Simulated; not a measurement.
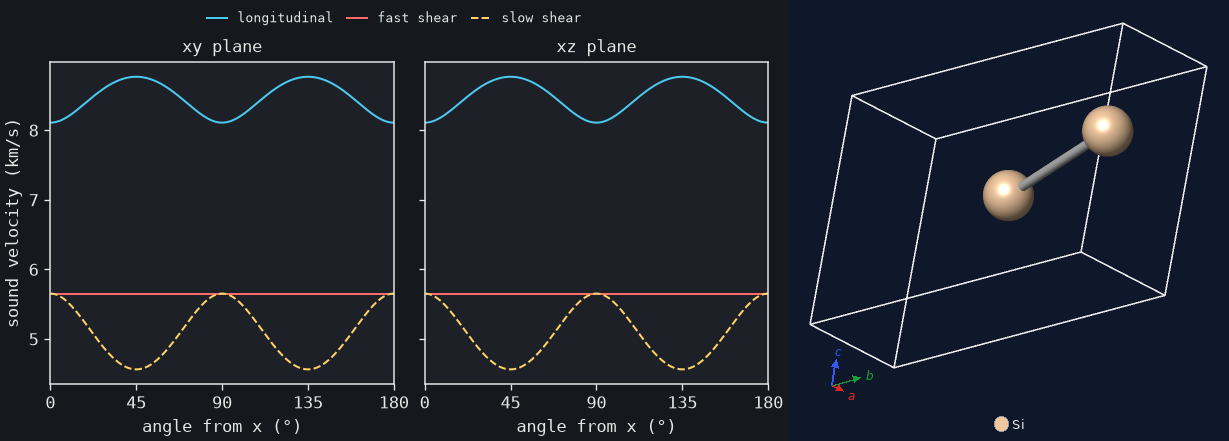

Figure. Sound velocities against the direction of travel in the xy and xz planes, from the elastic constants and the density for Si, space group Fd-3m (No. 227). The cell is drawn beside the plot.

Along x the longitudinal wave runs at 8.11 km/s and the transverse ones at 5.65 and 5.65 km/s, the same along y and z; along x + y they run at 8.77, 5.65 and 4.56 km/s (density 2.31 g/cm³). Over all directions E runs from 122 to 173 GPa, a ratio of 1.42. E is 122 GPa along x, y and z alike, and 173 GPa along the body diagonal x + y + z. The Hill averages are K = 88 GPa and G = 62 GPa; K/G = 1.41.

Calculation: plane-wave DFT, no spin polarisation; elastic constants in Voigt order on the axes of the given cell. Level: LDA.

k mesh 6×6×6; occupations fixed; potentials built-in PAW; wave cutoff 420 eV; density cutoff 1680 eV; program settings xc grid level 1.

Structure:
```
CELL_PARAMETERS angstrom
0.00000 2.72185 2.72185
2.72185 0.00000 2.72185
2.72185 2.72185 0.00000
ATOMIC_POSITIONS crystal
Si 0.50000 0.50000 0.50000
Si 0.75000 0.75000 0.75000
```

The LDA elastic-constant run behind this (2 atoms in its input) took 5.2 s of wall time on 2 threads of Intel Xeon at 2.7 GHz, with a peak memory of 0.32 GiB. Launch command: `dft run input.yaml --threads 2 --pin off --max-ram 5632MiB --backend cpu --events-out ev --progress --plain --runs-dir out`. The host was shared, and the program was a development build.
